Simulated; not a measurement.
Structure data:

```yaml
crystal:
  lattice:
    - [4.35531, 0.00000, 0.00000]
    - [-2.17766, 3.77181, 0.00000]
    - [0.00000, 0.00000, 5.60702]
  atoms:
    - { symbol: Sn, position: [0.33333, 0.66667, 0.25000] }
    - { symbol: Sn, position: [0.66667, 0.33333, 0.75000] }
    - { symbol: Au, position: [0.00000, 0.00000, 0.98662] }
    - { symbol: Au, position: [0.00000, 0.00000, 0.48662] }
```

What would you see if this were drawn?

Answer. Composition: SnAu. Symmetry: P6_3mc (No. 186), primitive hexagonal lattice. Counting shared atoms by their share gives 2 Sn, 2 Au, or 4 atoms. Sn bonds to six Au at 2.84 to 2.92 Å. Au is coordinated by six Sn and two Au in a distorted cubic arrangement (2.84 to 2.92 Å to Sn, 2.80 Å to Au). The bonds build a three-dimensional framework.

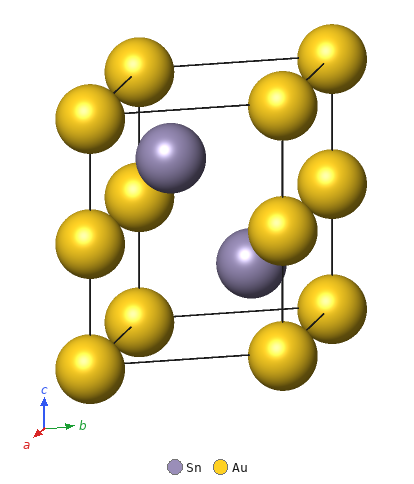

This spheres-only model is shown slightly off an axis. The frame is the conventional unit cell; atoms at its boundary are shown with their periodic copies. Colours: tin purple, gold yellow.

Starting structure: a structure as deposited in the Crystallography Open Database. The cell was then strained or its atoms displaced on purpose. A calculation with the program used it as input.

The r2SCAN single point behind this (4 atoms in its input) needed 1.8 min (wall time) on one thread of Intel Xeon Platinum 8259CL (Skylake/Cascade Lake), with a peak memory of 0.79 GiB. The command was `dft run input.yaml --threads 1 --pin off --max-ram 2560MiB --backend cpu --events-out ev --progress --plain --runs-dir out`. The host was shared, and the program was a development build.
